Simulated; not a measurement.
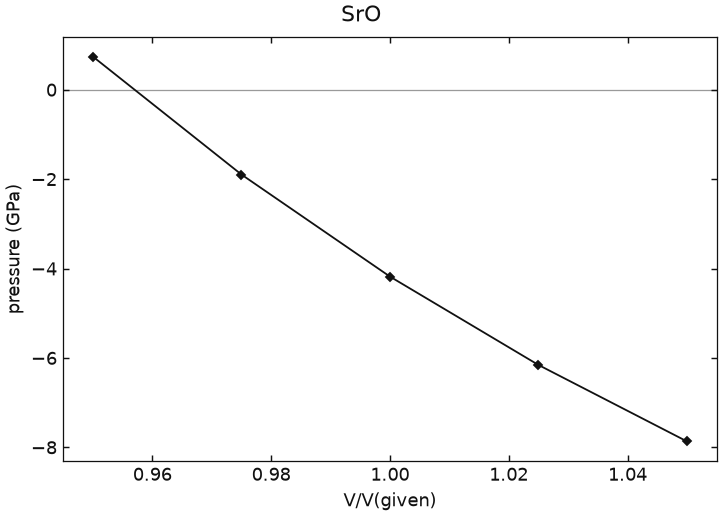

The figure shows the pressure against V/V(given) for SrO, space group Fm-3m (No. 225).

Cell as given: a = 3.634 Å, b = 3.634 Å, c = 3.634 Å, α = 60.00°, β = 60.00°, γ = 60.00°; 2 atoms.

How it was computed, with an electronic-structure code: periodic Kohn-Sham DFT of a crystal at fixed atoms, scaled to the stated factor times the given cell; pressure positive in compression. Level: LDA.

method frozen-core PAW; relativity scalar; k mesh 8×8×8; occupations Fermi–Dirac; smearing width 0.02 eV; wave cutoff 420 eV; PAW set soft_2.

V(given) is 16.97 Å³/atom.

What does the pressure do across the range?

Answer. It falls from 0.739 GPa at V/V(given) 0.950 to −7.868 GPa at 1.050, and changes sign near 0.957.

What does the calculation give for the volume at zero pressure from a fit of the pressures?

Answer. 16.2 Å³/atom.

Caveats: PAW files made with PBE.

Cost: 5 timed runs behind this (inputs of 2 atoms) took 1.5 to 7.9 s of wall time each (median 1.7 s), on one thread of Arm Neoverse V2. The hosts were shared, so the times are rough. The program was a development build.
